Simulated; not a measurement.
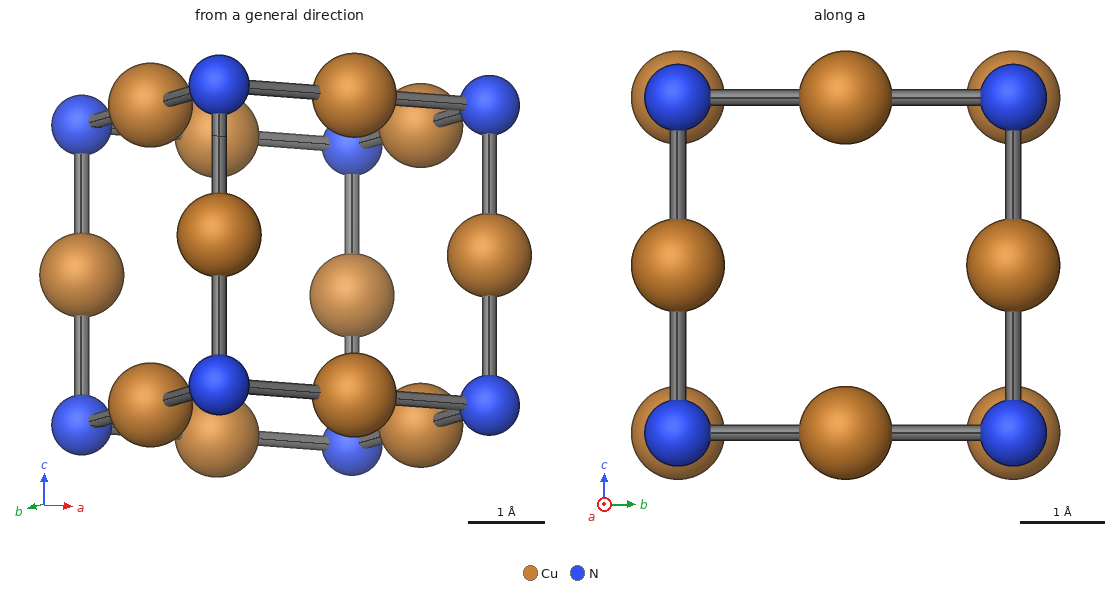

Structure drawing (ball-and-stick), viewed from a general direction and along the a axis. The frame is the conventional unit cell; atoms at its boundary are shown with their periodic copies.

Edges and angles: a = 4.01 Å, b = 4.01 Å, c = 4.01 Å, α = 90.00°, β = 90.00°, γ = 90.00°.

**What is the formula unit?**

Cu₃N. The cell holds 3 Cu, 1 N, counting shared atoms by their share.

**Give the space group.**

Pm-3m (No. 221), with Cu on 3d and N on 1a.

**Give the prototype.**

ReO₃ type.

**To which atoms is each Cu bonded?**

Two N in a linear arrangement at about 2.0 Å. Some metal-metal contacts may not be counted.

**What extended units do the bonds make?**

The bonds build a three-dimensional framework.

The structure comes from a structure based on an entry of the Crystallography Open Database. The cell was then strained or its atoms displaced on purpose. It went into a calculation with the program.

At this level of theory the run's own cell isn't at rest (stretched, at -15 GPa), so its distances can differ from those at equilibrium, the more so the softer the solid.

The r2SCAN single point behind this (4 atoms in its input) took 2.7 s (wall time) on 4 threads of Arm Neoverse V1, with a peak memory of 0.46 GiB. Command: `dft run input.yaml --threads 4 --pin off --max-ram 4608MiB --backend cpu --events-out ev --progress --plain --runs-dir out`. The host was shared, and the program was a development build.
